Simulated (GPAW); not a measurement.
# SnO (P4/nmm) in GPAW: convergence with smearing width (eV)

Aim: find how far smearing width (eV) must go before the results for SnO settle, at PBE. This setting moves, with any that are tied to it; all else stays.

Program: GPAW 26.7.0. These are calculated values, not measurements. Logs are shortened: lines on timing, memory, paths and dates and some standing lists are left out, and cuts for length are marked. The log counts tension as positive stress, the text compression.

## (1) Starting point

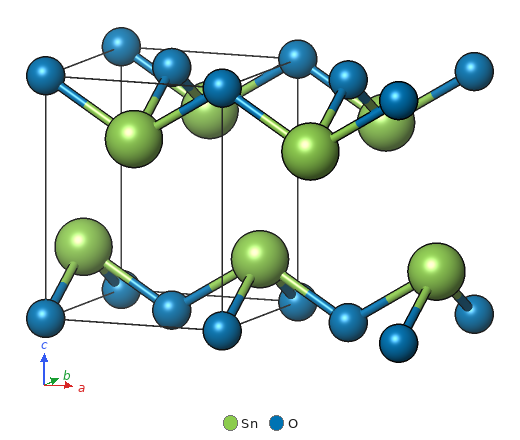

The structure, seen slightly off an axis (tin green, oxygen blue).

The cell is a database's computed one.

## (2) With smearing width (eV) 0.5

Contents of run.py:

```python
from ase.dft.bandgap import bandgap
from ase.io import read, write
from ase.units import GPa
from gpaw import GPAW, PW

atoms = read('SnO.xyz')

calc = GPAW(mode=PW(800),
            xc='PBE',
            kpts={'size': (4, 4, 4), 'gamma': True},
            occupations={'name': 'methfessel-paxton', 'order': 0, 'width': 0.5},
            nbands=33,
            convergence={'density': 1e-05, 'energy': 1e-05},
            maxiter=100,
            txt='gpaw.txt')
atoms.calc = calc
energy = atoms.get_potential_energy()
forces = atoms.get_forces()
stress = atoms.get_stress()
calc.write('gs.gpw')
write('result.traj', atoms)
print(f'Energy: {energy:.6f} eV')
print('Forces (eV/A):')
print(forces.round(4))
print('Stress (GPa):', (stress / GPa).round(3))
print('Fermi level:', round(calc.get_fermi_level(), 4), 'eV')
print(f'Gap: {bandgap(calc)[0]:.4f} eV, direct: {bandgap(calc, direct=True)[0]:.4f} eV')
```

Contents of SnO.xyz:

```xyz
4
Lattice="3.8136952200 0.0000000000 0.0000000000 0.0000000000 3.8136952200 0.0000000000 0.0000000000 0.0000000000 4.8869133000" Properties=species:S:1:pos:R:3 pbc="T T T"
Sn     1.9068476100      0.0000000000      3.7366616531
Sn     0.0000000000      1.9068476100      1.1502516469
O      0.0000000000      0.0000000000      0.0000000000
O      1.9068476100      1.9068476100      0.0000000000
```

Potentials or basis: GPAW PAW data sets (gpaw-data 1.2.1), pw.

The run is started by

```
OMP_NUM_THREADS=1 python run.py
```

Wall time 36 s (1 thread of Arm Neoverse V1, shared host); peak memory 0.21 GiB.

What came out:

| Property | Result |
| --- | --- |
| Free energy | -23.6137 eV |
| Pressure | 2.7 GPa |
| Largest force | 0.382 eV/Å |
| Band gap on the k mesh | 0.16 eV, indirect (least direct gap 2.03 eV) |

## (3) With smearing width (eV) 0.3

Edit run.py of step 2 so:

```diff
@@ -10,3 +10,3 @@
             kpts={'size': (4, 4, 4), 'gamma': True},
-            occupations={'name': 'methfessel-paxton', 'order': 0, 'width': 0.5},
+            occupations={'name': 'methfessel-paxton', 'order': 0, 'width': 0.3},
             nbands=33,
```

SnO.xyz is that of step 2.

Potentials or basis: GPAW PAW data sets (gpaw-data 1.2.1), pw.

The run is started by

```
OMP_NUM_THREADS=1 python run.py
```

Run time: 36 s. Hardware: 1 thread of Arm Neoverse V1, shared host; peak memory 0.21 GiB.

Results:

```
Free energy            : -23.6065 eV
Pressure               : 2.8 GPa
Largest force          : 0.366 eV/Å
Band gap on the k mesh : 0.16 eV, indirect (least direct gap 2.03 eV)
```

## (4) With smearing width (eV) 0.2

Edit run.py of step 3 so:

```diff
@@ -10,3 +10,3 @@
             kpts={'size': (4, 4, 4), 'gamma': True},
-            occupations={'name': 'methfessel-paxton', 'order': 0, 'width': 0.3},
+            occupations={'name': 'methfessel-paxton', 'order': 0, 'width': 0.2},
             nbands=33,
```

SnO.xyz is that of step 3.

The run is started by

```
OMP_NUM_THREADS=1 python run.py
```

It took 37 s on 1 thread of Arm Neoverse V1, shared host; peak memory 0.21 GiB.

Results (log left out):

- Free energy: -23.6042 eV
- Pressure: 2.8 GPa
- Largest force: 0.356 eV/Å
- Band gap on the k mesh: 0.16 eV, indirect (least direct gap 2.03 eV)

## (5) With smearing width (eV) 0.15

Edit run.py of step 4 so:

```diff
@@ -10,3 +10,3 @@
             kpts={'size': (4, 4, 4), 'gamma': True},
-            occupations={'name': 'methfessel-paxton', 'order': 0, 'width': 0.2},
+            occupations={'name': 'methfessel-paxton', 'order': 0, 'width': 0.15},
             nbands=33,
```

SnO.xyz is that of step 4.

The run is started by

```
OMP_NUM_THREADS=1 python run.py
```

Run time: 36 s. Hardware: 1 thread of Arm Neoverse V1, shared host; peak memory 0.21 GiB.

Results (log left out):

```yaml
Free_energy: -23.6032 eV
Pressure: 2.8 GPa
Largest_force: 0.348 eV/Å
Band_gap_on_the_k_mesh: 0.16 eV, indirect (least direct gap 2.03 eV)
```

## (6) With smearing width (eV) 0.1

Edit run.py of step 5 so:

```diff
@@ -10,3 +10,3 @@
             kpts={'size': (4, 4, 4), 'gamma': True},
-            occupations={'name': 'methfessel-paxton', 'order': 0, 'width': 0.15},
+            occupations={'name': 'methfessel-paxton', 'order': 0, 'width': 0.1},
             nbands=33,
```

SnO.xyz is that of step 5.

Potentials or basis: GPAW PAW data sets (gpaw-data 1.2.1), pw.

The run is started by

```
OMP_NUM_THREADS=1 python run.py
```

Wall time 36 s (1 thread of Arm Neoverse V1, shared host); peak memory 0.21 GiB.

Results (log left out):

```
Free energy            : -23.6024 eV
Pressure               : 2.9 GPa
Largest force          : 0.334 eV/Å
Band gap on the k mesh : 0.15 eV, indirect (least direct gap 2.03 eV)
```

## (7) With smearing width (eV) 0.05

Edit run.py of step 6 so:

```diff
@@ -10,3 +10,3 @@
             kpts={'size': (4, 4, 4), 'gamma': True},
-            occupations={'name': 'methfessel-paxton', 'order': 0, 'width': 0.1},
+            occupations={'name': 'methfessel-paxton', 'order': 0, 'width': 0.05},
             nbands=33,
```

SnO.xyz is that of step 6.

The run is started by

```
OMP_NUM_THREADS=1 python run.py
```

Run time: 36 s. Hardware: 1 thread of Arm Neoverse V1, shared host; peak memory 0.21 GiB.

It converged, with:

```yaml
Free_energy: -23.6020 eV
Pressure: 2.9 GPa
Largest_force: 0.316 eV/Å
Band_gap_on_the_k_mesh: 0.15 eV, indirect (least direct gap 2.03 eV)
```

## (8) With smearing width (eV) 0.025

Edit run.py of step 7 so:

```diff
@@ -10,3 +10,3 @@
             kpts={'size': (4, 4, 4), 'gamma': True},
-            occupations={'name': 'methfessel-paxton', 'order': 0, 'width': 0.05},
+            occupations={'name': 'methfessel-paxton', 'order': 0, 'width': 0.025},
             nbands=33,
```

SnO.xyz is that of step 7.

The run is started by

```
OMP_NUM_THREADS=1 python run.py
```

Run time: 36 s. Hardware: 1 thread of Arm Neoverse V1, shared host; peak memory 0.21 GiB.

The run converged. Its results:

```yaml
Free_energy: -23.6020 eV
Pressure: 2.9 GPa
Largest_force: 0.314 eV/Å
Band_gap_on_the_k_mesh: 0.15 eV, indirect (least direct gap 2.02 eV)
```

## (9) With smearing width (eV) 0.01

Edit run.py of step 8 so:

```diff
@@ -10,3 +10,3 @@
             kpts={'size': (4, 4, 4), 'gamma': True},
-            occupations={'name': 'methfessel-paxton', 'order': 0, 'width': 0.025},
+            occupations={'name': 'methfessel-paxton', 'order': 0, 'width': 0.01},
             nbands=33,
```

SnO.xyz is that of step 8.

Potentials or basis: GPAW PAW data sets (gpaw-data 1.2.1), pw.

The run is started by

```
OMP_NUM_THREADS=1 python run.py
```

gpaw.txt:

```text
__  _  _
 | _ |_)|_||  |
 |__||  | ||/\| - 26.7.0

Input parameters:
  mode=PW(ecut=800.0),
  convergence={'density': 1e-05, 'energy': 1e-05},
  kpts=MonkhorstPack(size=(4, 4, 4), gamma=True),
  maxiter=100,
  nbands=33,
  occupations=Occupations(name='methfessel-paxton', order=0, width=0.01),
  xc=XC(name='PBE')

Diagonalizing LCAO Hamiltonian
Converting LCAO to pw mode
   .--------.
  /|        |
 * |        |
 | | Sn     |
 | |        |
 | |        |
 |Sn--------.
 |/    O   /
 O--------*

Atoms  # Å, Bohr magnetons
|   | symbol |        x |        y |        z |    initial magnetic moments |
|---|--------|----------|----------|----------|-----------------------------|
| 0 |     Sn | 1.906848 | 0.000000 | 3.736662 | ( 0.0000,  0.0000,  0.0000) |
| 1 |     Sn | 0.000000 | 1.906848 | 1.150252 | ( 0.0000,  0.0000,  0.0000) |
| 2 |      O | 0.000000 | 0.000000 | 0.000000 | ( 0.0000,  0.0000,  0.0000) |
| 3 |      O | 1.906848 | 1.906848 | 0.000000 | ( 0.0000,  0.0000,  0.0000) |

Unit cell  # Å
| periodic |        x |        y |        z |  lengths |    angles |
|----------|----------|----------|----------|----------|-----------|
|      yes | 3.813695 | 0.000000 | 0.000000 | 3.813695 | 90.000000 |
|      yes | 0.000000 | 3.813695 | 0.000000 | 3.813695 | 90.000000 |
|      yes | 0.000000 | 0.000000 | 4.886913 | 4.886913 | 90.000000 |

Number of symmetries: 8
Symmetry operations  # r_c * U_cc + t_c -> r_c
|   | kind |            matrix            |
|---|------|------------------------------|
| 0 |  E   |  1, 0, 0,  0, 1, 0,  0, 0, 1 |
| 1 |  σ   |  1, 0, 0,  0,-1, 0,  0, 0, 1 |
| 2 |  C2  |  0, 1, 0,  1, 0, 0,  0, 0,-1 |
| 3 |  S4  |  0, 1, 0, -1, 0, 0,  0, 0,-1 |
| 4 |  S4  |  0,-1, 0,  1, 0, 0,  0, 0,-1 |
| 5 |  C2  |  0,-1, 0, -1, 0, 0,  0, 0,-1 |
| 6 |  σ   | -1, 0, 0,  0, 1, 0,  0, 0, 1 |
| 7 |  C2  | -1, 0, 0,  0,-1, 0,  0, 0, 1 |

BZ-sampling:
  Number of BZ points: 64
  Number of IBZ points: 18

  Monkhorst-Pack size: [4, 4, 4]
  Monkhorst-Pack shift: [0.125, 0.125, 0.125]

K-points  # in reciprocal-cell coordinates
|     |                                coordinates |     weight |
|-----|--------------------------------------------|------------|
|   0 | (  0.00000000,   0.00000000,   0.00000000) | 0.01562500 |
|   1 | (  0.00000000,   0.00000000,   0.25000000) | 0.03125000 |
|   2 | (  0.00000000,   0.00000000,   0.50000000) | 0.01562500 |
|   3 | (  0.25000000,   0.00000000,   0.00000000) | 0.06250000 |
|   4 | (  0.25000000,   0.00000000,   0.25000000) | 0.12500000 |
|   5 | (  0.25000000,   0.00000000,   0.50000000) | 0.06250000 |
|   6 | (  0.25000000,   0.25000000,   0.00000000) | 0.06250000 |
|   7 | (  0.25000000,   0.25000000,   0.25000000) | 0.12500000 |
|   8 | (  0.25000000,   0.25000000,   0.50000000) | 0.06250000 |
|   9 | (  0.50000000,   0.00000000,   0.00000000) | 0.03125000 |
| ... |                                            |            |
|  17 | (  0.50000000,   0.50000000,   0.50000000) | 0.01562500 |

Plane wave coefficients: 3696
Cutoff: 800.0 eV

Spin-components: 1 (collinear spins)
Bands:           33
Projectors:      22
Spin-degeneracy: 2
Datatype:        complex128

Parallelization:
  kpt:    1
  domain: 1
  band:   1

Density:
  Valence electrons: 40.0
  Components: 1
  Grid points: [25 25 32]
  Charge: 0.0  # |e|

Potential:
  Grid points: [25 25 32]

species:
  Sn:
    name:    Tin
    Z:       50.0
    valence: 14
    core:    36
    charge:  0.0  # [|e|]
    compensation charges:
      type: gauss
      rc: 0.38  # [Å]
      lmax: 2
    cutoffs:
      filter: 2.23  # [Å]
      core: 2.35  # [Å]
    projectors
    | kind |    occ | energy [eV] | rcut [Å] |
    |------|--------|-------------|----------|
    |   5s |  2.000 |     -10.538 |    1.201 |
    |   5p |  2.000 |      -3.696 |    1.270 |
    |   4d | 10.000 |     -25.845 |    1.185 |
    |    s |        |      16.674 |    1.201 |
    |    p |        |      23.515 |    1.270 |
    |    d |        |       1.367 |    1.185 |

    Using partial waves for Sn as LCAO basis

  O:
    name:    Oxygen
    Z:       8.0
    valence: 6
    core:    2
    charge:  0.0  # [|e|]
    compensation charges:
      type: gauss
      rc: 0.21  # [Å]
      lmax: 2
    cutoffs:
      filter: 1.17  # [Å]
      core: 0.83  # [Å]
    projectors
    | kind |    occ | energy [eV] | rcut [Å] |
    |------|--------|-------------|----------|
    |   2s |  2.000 |     -23.961 |    0.688 |
    |   2p |  4.000 |      -9.029 |    0.598 |
    |    s |        |       3.251 |    0.688 |
    |    p |        |      18.182 |    0.598 |
    |    d |        |       0.000 |    0.619 |

    Using partial waves for O as LCAO basis

Reference energy: -340103.091216  # eV

eigensolver:
  PPCG
  Converge bands: occupied
  niter=2

density mixing:
  MSR1-Mixer
  Pratt-step length: 0.05
  Maximum mixing coefficient: 0.75
  Old densities: 10
  SVD Regularization: 0.005
  Good broyden scale: 1.0
  Trust region scale: 1.0
  Backstep threshold: 4.0
  History deletion threshold: 6.0
  Fourier metric: weight=20.0, sigma=0.015

occupation numbers:
  Methfessel-Paxton:
    width: 0.0100  # eV
    order: 0

poisson solver:
  ecut: 6400.0  # eV

xc functional:
  name: PBE with 2 nearest neighbor stencil

convergence criteria:
- Maximum integral of absolute [dens]ity change: 1e-05 electrons / valence electron
- Maximum [total energy] change in last 3 cyles: 1e-05 eV / valence electron
- Maximum integral of absolute [eigenst]ate change: 4e-08 eV^2 / valence electron
maximum number of iterations: 100

SCF iterations
|iter     | |      energy | eigst |  dens |
|---------|-|-------------|-------|-------|
|iter:   1| |  -26.898213 | +0.10 |       |
|iter:   2| |  -25.847148 | -1.52 | -1.01 |
|iter:   3| |  -23.621354 | -0.95 | -1.07 |
|iter:   4| |  -23.600304 | -2.89 | -1.55 |
|iter:   5| |  -23.601268 | -3.01 | -1.78 |
|iter:   6| |  -23.601979 | -4.13 | -2.56 |
|iter:   7| |  -23.601929 | -4.75 | -3.07 |
|iter:   8| |  -23.601951c| -5.83 | -3.35 |
|iter:   9| |  -23.601954c| -6.71 | -3.84 |
|iter:  10| |  -23.601954c| -8.08c| -4.75 |
|iter:  11| |  -23.601954c| -8.17c| -5.16c|

Converged in 11 steps
Energy contributions relative to reference atoms: (reference = -340103.091216)

Energy contributions:
  Kinetic:          37.488669
  Coulomb:         -36.025720
  Zero:              0.223567
  External:          0.000000
  Xc:              -25.288471
  Entropy:          -0.000000
  Spinorbit:         0.000000
  ----------------------------
  Free energy:     -23.601954
  Extrapolated:    -23.601954

dipole moment: (-23.534188, -23.534188, -27.455831)  # |e|*Ang

Fermi level: 6.771
Eigenvalues  # (at kpt = [0.000, 0.000, 0.000])
| band index |      eig [eV] | occ [0-2] |
|------------|---------------|-----------|
|          0 |       -15.340 |     2.000 |
|        ... |               |           |
|         12 |        -0.995 |     2.000 |
|         13 |         0.073 |     2.000 |
|         14 |         0.389 |     2.000 |
|         15 |         0.389 |     2.000 |
|         16 |         3.174 |     2.000 |
|         17 |         3.463 |     2.000 |
[... 8 lines left out ...]
|         26 |        13.451 |     0.000 |
|         27 |        13.890 |     0.000 |
|        ... |               |           |
|         32 |        22.195 |     0.000 |

Gap: 0.152 eV
Transition (v -> c):
  (s=0, k=0, n=19, [0.00, 0.00, 0.00]) -> (s=0, k=15, n=20, [0.50, 0.50, 0.00])
Direct/indirect transitions are different
Direct gap: 2.025 eV
Transition at: (s=0, k=15, n=19, [0.50, 0.50, 0.00])

Forces  # eV/Ang
|       x |       y |        z |
|---------|---------|----------|
| 0.00000 | 0.00000 | -0.31415 |  # Sn   0
| 0.00000 | 0.00000 |  0.31415 |  # Sn   1
| 0.00000 | 0.00000 |  0.00000 |  # O    2
| 0.00000 | 0.00000 |  0.00000 |  # O    3

Stress tensor  # eV/Ang^3
|         x |         y |         z |
|-----------|-----------|-----------|
| -0.019403 |  0.000000 |  0.000000 |
|  0.000000 | -0.019403 |  0.000000 |
|  0.000000 |  0.000000 | -0.015865 |

# Writing to gs.gpw (mode='')
```

Wall time 36 s (1 thread of Arm Neoverse V1, shared host); peak memory 0.21 GiB.

What came out:

```yaml
Free_energy: -23.6020 eV
Pressure: 2.9 GPa
Largest_force: 0.314 eV/Å
Band_gap_on_the_k_mesh: 0.15 eV, indirect (least direct gap 2.02 eV)
```

## (10) The series at a glance

```tsv
smearing width (eV)	energy less the tightest run, at zero smearing (meV/atom)	pressure (GPa)	largest force (eV/Å)	gap on the mesh (eV)	SCF cycles	CPU time (s)	peak memory (GiB)
0.5	0.04	2.74	0.382	0.161	11	36	0.21
0.3	-0.17	2.79	0.366	0.159	11	36	0.21
0.2	-0.04	2.82	0.356	0.158	11	37	0.21
0.15	0.03	2.84	0.348	0.157	11	36	0.21
0.1	0.06	2.87	0.334	0.155	11	36	0.21
0.05	0.01	2.91	0.316	0.153	11	36	0.21
0.025	0.00	2.92	0.314	0.152	11	36	0.21
0.01	0.00	2.92	0.314	0.152	11	36	0.21
```

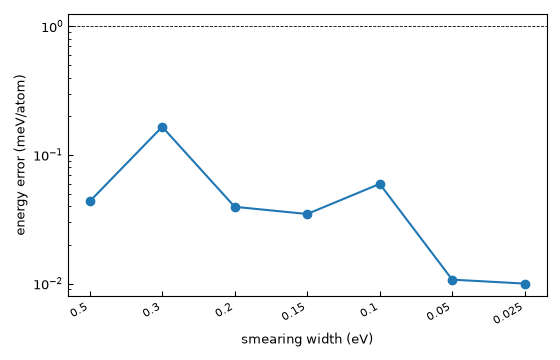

Size of the energy error against the tightest run, which is left out; errors under 0.01 meV/atom are drawn at 0.01, and the dashed line marks 1 meV/atom.

Against the tightest run, the energy stays within 1 meV/atom from 0.5 on; the pressure stays within 0.1 GPa from 0.15 on; the largest force stays within 0.005 eV/Å from 0.05 on; the gap on the mesh stays within 0.01 eV from 0.5 on. The tightest run that finished is the yardstick and may itself not be fully converged.

Caveats: spin-orbit coupling is left out, which moves the levels of the heavy elements.
